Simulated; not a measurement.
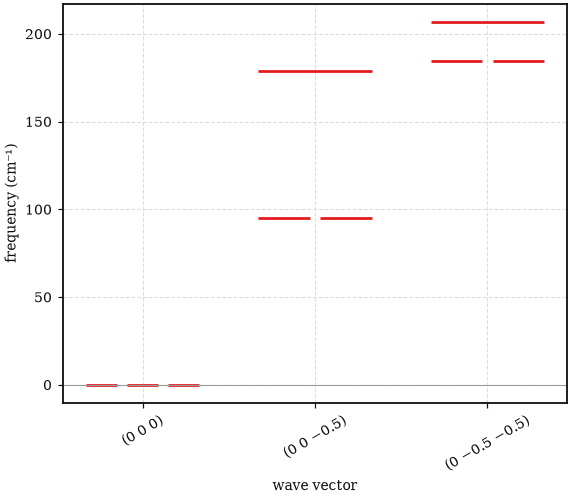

The picture above shows the phonon frequencies at several wave vectors (in fractions of the reciprocal vectors of the given cell). Imaginary frequencies are drawn as negative.

Computed with an electronic-structure code: harmonic phonon frequencies at the irreducible points of a q mesh with atoms at rest in the given cell, q in fractions of the reciprocal cell vectors, no long-range term at q = 0, imaginary frequencies are negative, the first points where there are many; plane waves with PAW datasets. Level: PBE, no spin polarisation.

> For which of these solids was it computed?
A. Ag, Fm-3m (No. 225), 18.2 Å³/atom
B. Ti, Fm-3m (No. 225), 17.5 Å³/atom
C. GeS₂, P4_2/nmc (No. 137), 26.8 Å³/atom

B, Ti: modes from 0.0 to 206.9 cm⁻¹. The others give: Ag, modes from 0.0 to 149.8 cm⁻¹; GeS₂, modes from 0.0 to 444.8 cm⁻¹.

For Ag, limits of the calculation: metal sensitive to the k mesh.

For GeS₂, limits of the calculation: response not fully shown to be converged on the k mesh; phonon interpolation lacks quadrupole term; vibrations at or below zero; weakly bound, no dispersion correction.

For Ti, limits of the calculation: metal sensitive to the k mesh.

Cost: 3 timed runs behind this (PBE phonon) took 78 s to 16 min of wall time each, on 1 to 4 threads of various AMD EPYC and Intel Xeon processors. Launch command of the longest: `dft run input.yaml --threads 4 --pin off --max-ram 12288MiB --backend cpu --events-out ev --progress --plain --runs-dir out`. The hosts were shared, and the program was a development build.
